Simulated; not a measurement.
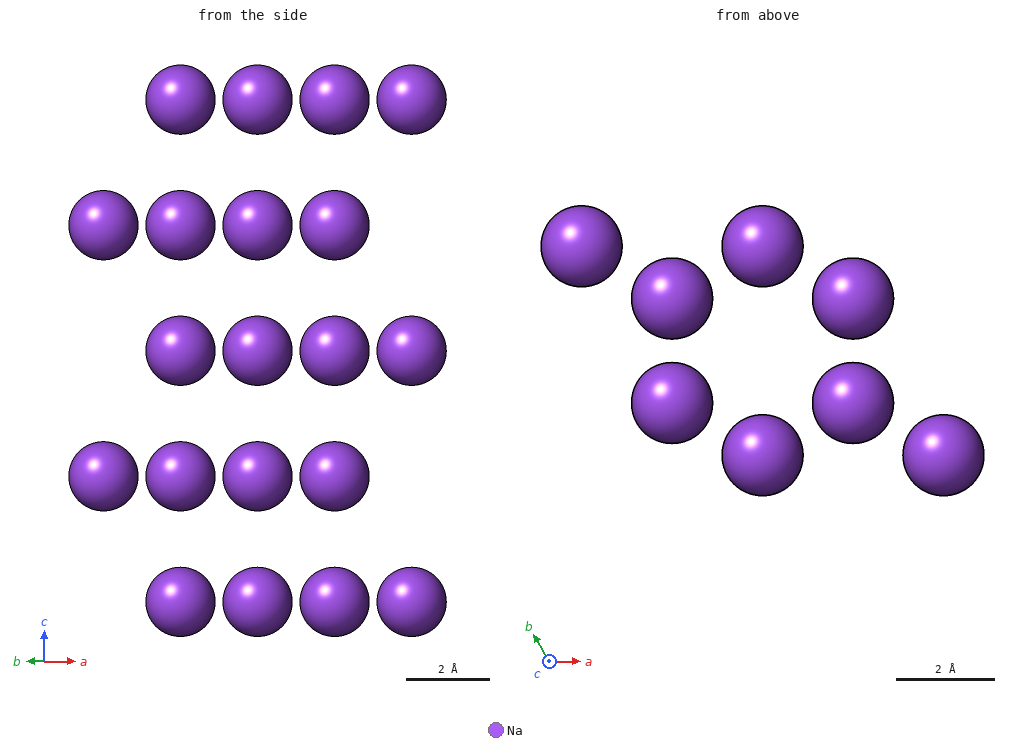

A spheres-only picture of a periodic slab, seen from the side and from above. The surface normal points up in side views; the vacuum is left out. 2×2 cells are drawn in the plane, with atoms at the edges repeated.

The cell holds 5 Na. The slab was cut from bulk Na (P6_3/mmc).

### What is the thickness of the slab?

About 12 Å from the lowest to the highest atom.

### Go down through the slab and list the planes.

Five planes: Na / Na / Na / Na / Na.

### What is the orientation of the surface?

(0 0 1).

Results below were computed with an electronic-structure code, DFT PBEsol, scalar-relativistic, plane waves, PAW; the settings were plane-wave cutoff 420 eV, 9×9×1 k-mesh, Gaussian smearing of 0.1 eV, no spin polarisation.

### Give the work function of each face.

2.94 eV on both faces.

The structure comes from a structure based on an entry of the Crystallography Open Database, from which, or from its relaxed cell, a slab was cut. The atoms were relaxed in a fixed cell with the program, DFT PBEsol, scalar-relativistic, plane waves, PAW, but for two held in place.

The PBEsol relaxation behind this (5 atoms in its input) needed 12 s of wall time on one thread (processor not recorded). The program was a development build.
